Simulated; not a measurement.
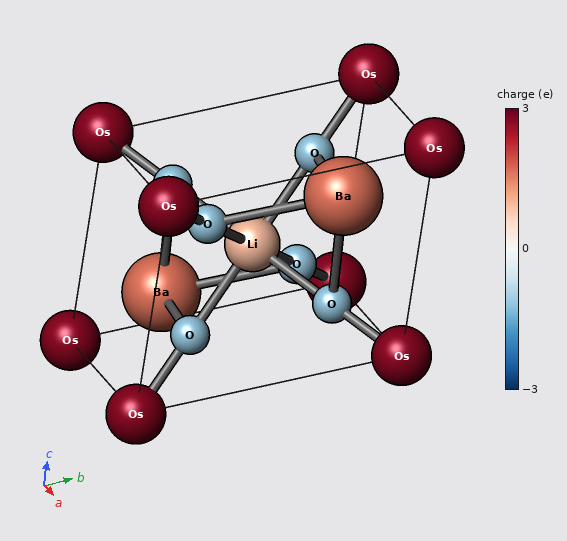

Structure drawing (ball-and-stick), viewed slightly off an axis. Lines trace the edges of the simulation cell. The atoms of this Ba₂LiOsO₆ cell are coloured by their Bader charge.

All computed values are from DFT, PAW plane waves, r2SCAN. Settings: wavefunction cutoff 500 eV, a 7×7×7 grid in reciprocal space, Fermi-Dirac smearing of 0.1 eV, no spin polarisation.

### Which atoms are positive and which negative?

Most positive: Os; most negative: O. Charges: about Ba +1.6 e; Li +0.9 e; Os +2.7 e; O -1.1 e.

Note that this is a structure as deposited in the Crystallography Open Database, scaled to 97.9 % of the listed volume, and that it hasn't been relaxed. It was run through an electronic-structure code as a DFT input.

Run time: the run behind this (10 atoms in its input) took 63 s (wall time) on one thread (processor not recorded). The program was a development build.
